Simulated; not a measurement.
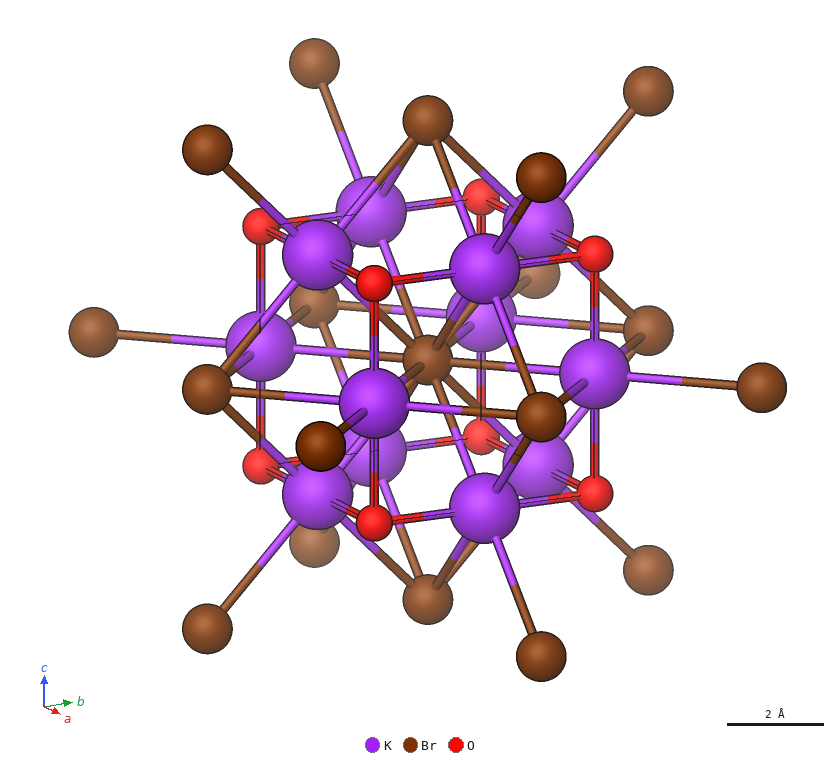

The image is a ball-and-stick drawing of a crystal, viewed from a general direction. The simulation cell is outlined; an atom on or near a face, edge or corner is repeated at each equivalent position. Some atoms of the next cells are drawn as well.

Input deck:
```yaml
crystal:
  lattice:
    - [5.19026401, 0.0, 0.0]
    - [0.0, 5.19026401, 0.0]
    - [0.0, 0.0, 5.19026401]
  atoms:
    - { symbol: K, position: [0.0, 0.0, 0.5] }
    - { symbol: K, position: [0.0, 0.5, 0.0] }
    - { symbol: K, position: [0.5, 0.0, 0.0] }
    - { symbol: Br, position: [0.5, 0.5, 0.5] }
    - { symbol: O, position: [0.0, 0.0, 0.0] }
basis:
  ecutwfc: 420
kpoints:
  mp_grid: { grid: [6, 6, 6] }
hamiltonian:
  xc: pbesol
scf:
  occupations: { method: gaussian, width: 0.05 }
output:
  forces: true
  stress: true
  eigenvalues: true
```

All computed values are from DFT PBEsol, scalar-relativistic, plane waves, PAW. Settings: plane-wave cutoff 420 eV, k-mesh 6×6×6, Gaussian smearing of 0.05 eV, no spin polarisation.

**What is the band gap, if any?**

A semiconductor at this level, with a gap of 0.90 eV on the k-mesh (the true edges may lie between mesh points, so the gap can be somewhat smaller).

**Which way would the volume go on relaxing?**

The computed pressure is -0.3 GPa (stretched: it would shrink).

Starting structure: a structure listed in the Materials Project. Earlier steps of the study may have refined or changed the cell and positions. It went into a calculation with the program.

Timing: the PBEsol single point behind this (5 atoms in its input) took 3.4 s of wall time on one thread (processor not recorded). The program was a development build.
